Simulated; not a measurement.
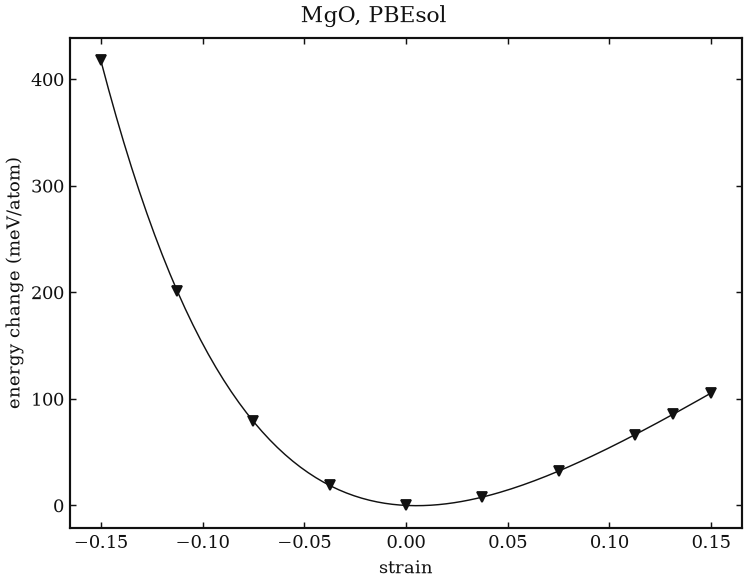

The figure shows the energy change against strain for MgO, space group P6_3/mmc (No. 194).

Starting cell:
```xyz
4
Lattice="3.4864 0.0000 0.0000 -1.7432 3.0193 0.0000 0.0000 0.0000 4.1780" Properties=species:S:1:pos:R:3 pbc="T T T"
Mg    1.7432    1.0064    3.1335
Mg    0.0000    2.0129    1.0445
O     1.7432    1.0064    1.0445
O     0.0000    2.0129    3.1335
```

Computed with an electronic-structure code: homogeneous strain of a crystal along one Voigt pattern with engineering shear, fractional coordinates fixed, by plane-wave density functional theory with PAW datasets, free energies less that of the undisturbed cell, pressure positive in compression; scalar-relativistic. Level: PBEsol, no spin polarisation.

wave cutoff 420 eV; k mesh 9×9×6; occupations Gaussian; smearing width 0.05 eV; k shift (0, 0, 0) (mesh steps); start as given; strain pattern (0, 0, 1, 0, 0, 0) (xx yy zz yz xz xy with engineering shear).

From this curve and the settings, what does the calculation give for the tensile stress summed over the strain pattern, pressure and gap on the k mesh at the same points?

The tensile stress summed over the strain pattern rises from −107 GPa at strain −0.1500 to 16 GPa at 0.1500, and changes sign near 0.006. The pressure falls from 46.6 GPa at strain −0.1500 to −10.4 GPa at 0.1500, and changes sign near 0.009. The gap on the k mesh stays open and runs from 3.985 eV at strain −0.1500 to 2.469 eV at 0.1500.

```tsv
strain	tensile stress summed over the strain pattern (GPa)	pressure (GPa)	gap on the k mesh (eV)
-0.1500	-107	46.6	3.985
-0.1125	-63	29.0	3.904
-0.0750	-34	16.4	3.747
-0.0375	-14	7.4	3.544
0.0000	-1	1.1	3.318
0.0375	7	-3.4	3.087
0.0750	12	-6.6	2.863
0.1125	14	-8.8	2.655
0.1312	15	-9.7	2.559
0.1500	16	-10.4	2.469
```

Note: odd k mesh can miss points on the zone edge; reference crystal is not relaxed.

Timing: 10 of the runs behind this (PBEsol single point; inputs of 4 atoms) took 1.8 to 2.1 s of wall time each (median 1.9 s), on one thread (processor not recorded). The program was a development build.
